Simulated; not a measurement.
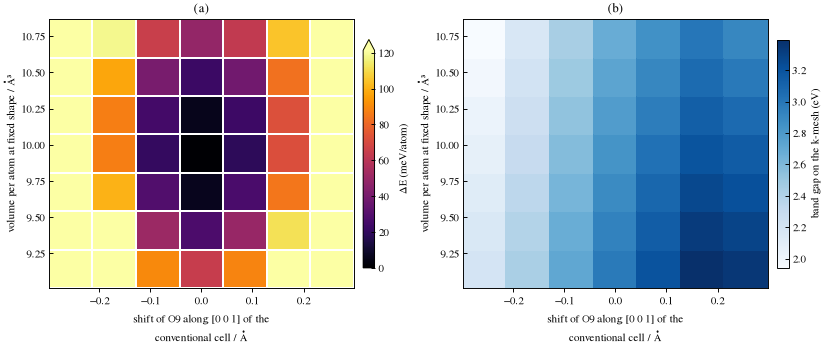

ZrO₂ (Pnma, No. 62; 12 atoms in the cell). The energy is mapped over a free internal coordinate and the cell. First axis: shift of O9 along [0 0 1] of the conventional cell, Cartesian (0 0 1), its symmetry partners moved as symmetry demands (measured in the relaxed cell). Second axis: volume per atom at fixed shape. Nothing is relaxed (all other coordinates fixed). The grid has 7 × 7 points. Points are written as (first, second). Energies are in meV/atom, from the lowest grid point. Theory: DFT PBEsol, scalar-relativistic, plane waves, PAW. Settings: cutoff 520 eV, k-mesh 4×8×4 in the order of the run's cell vectors, gaussian smearing 0.05 eV, no spin polarisation.

Panel (a) is the energy and panel (b) the computed band gap on the k-mesh on the same grid.

Drawn: one coloured cell a grid point, one colour for all values above the top of the scale.

**How does the band gap on the k-mesh vary over the map, and what is it at the lowest grid point?**

It runs from 1.94 eV at (−0.256 Å, 10.734 Å³) to 3.40 eV at (0.171 Å, 9.144 Å³). At the lowest grid point, (0.000 Å, 9.939 Å³), it is 2.84 eV.

PAW datasets: the set soft_1.

A run of the calculation behind this (12 atoms in its input) took 11 min on 4 threads of Arm Neoverse N1. Command: `dft run input.yaml --threads 4 --pin off --max-ram 8192MiB --backend cpu --events-out ev --progress --plain --runs-dir out`. The host was shared with other jobs. The program was a development build.
